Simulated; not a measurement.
System: BW₂, space group I4/mcm (No. 140).

Structure:
```
CELL_PARAMETERS angstrom
-2.78400 2.78400 2.37200
2.78400 -2.78400 2.37200
2.78400 2.78400 -2.37200
ATOMIC_POSITIONS crystal
B 0.25000 0.25000 0.00000
B 0.75000 0.75000 0.00000
W 0.66920 0.16920 0.83840
W 0.16920 0.33080 0.50000
W 0.33080 0.83080 0.16160
W 0.83080 0.66920 0.50000
```

How it was computed, with an electronic-structure code: volume and cell lengths of one structure relaxed by several density functionals; plane waves with PAW datasets, Γ-centred k mesh. All runs: no spin polarisation.

- occupations: Gaussian
- smearing width: 0.1 eV

The space group named is that of the starting cell.

What does the calculation give for the volume by functional? The cases: PBE+D3(BJ); PBE; LDA.

LDA gives 11.929 Å³/atom, PBE+D3(BJ) 12.153 Å³/atom and PBE 12.429 Å³/atom.

```csv
functional,volume (Å³/atom)
PBE+D3(BJ),12.153
PBE,12.429
LDA,11.929
```

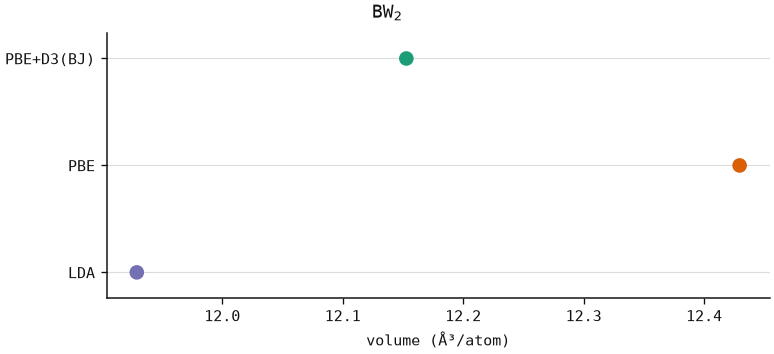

Wall times with 6 atoms in the input, where recorded: PBE+D3(BJ) cell relaxation, 33 s; LDA cell relaxation, 39 s; PBE cell relaxation, 40 s. They ran on 2 threads of Arm Neoverse V2. Each time covers all that its run computed. The hosts were shared, and the program was a development build.
